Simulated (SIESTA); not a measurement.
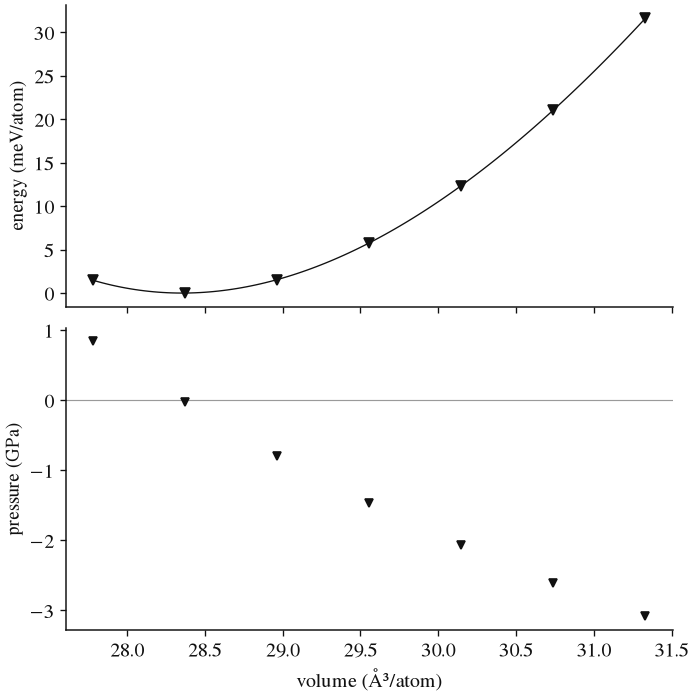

How it was computed, with SIESTA 5.4.2: DFT in numerical atomic orbitals with pseudopotentials, collinear spins; energies at scaled volumes of the given cell, shape and fractions fixed, counted from the fit's minimum, third-order Birch-Murnaghan fit. Level: AM05, collinear spin.

| setting | value |
| --- | --- |
| k mesh | 8×8×4 |
| occupations | Fermi–Dirac |
| smearing width | 0.05 eV |
| potentials | PseudoDojo 0.4 standard, converted to PSML |
| program settings | basis DZP, mesh cutoff 800 Ry |

Cell as given: a = 4.168 Å, b = 4.168 Å, c = 6.507 Å, α = 95.76°, β = 95.76°, γ = 52.12°; 3 atoms.

**Figure.** Energy and pressure against volume for CrBr₂, space group C2/m (No. 12).

A third-order Birch–Murnaghan fit gives V0 = 28.35 Å³/atom, B0 = 39.3 GPa and B′ = 4.8. The energy is 1.46 meV/atom at volume 27.78 Å³/atom and 31.61 meV/atom at 31.33 Å³/atom; the lowest computed point is at volume 28.37 Å³/atom (0.01 meV/atom), and no other minimum shows. The pressure falls from 0.84 GPa at volume 27.78 Å³/atom to −3.08 GPa at 31.33 Å³/atom, and changes sign near 28.36 Å³/atom.

Caveats: mulliken charges of long orbitals; shape and atomic fractions are frozen while scaling, which makes layered, chain and framework solids too stiff.

Cost: the AM05 equation of state behind this (3 atoms in its input) needed 13 min (wall time) on one thread of Arm Neoverse V1. The host was shared, so the time is rough.
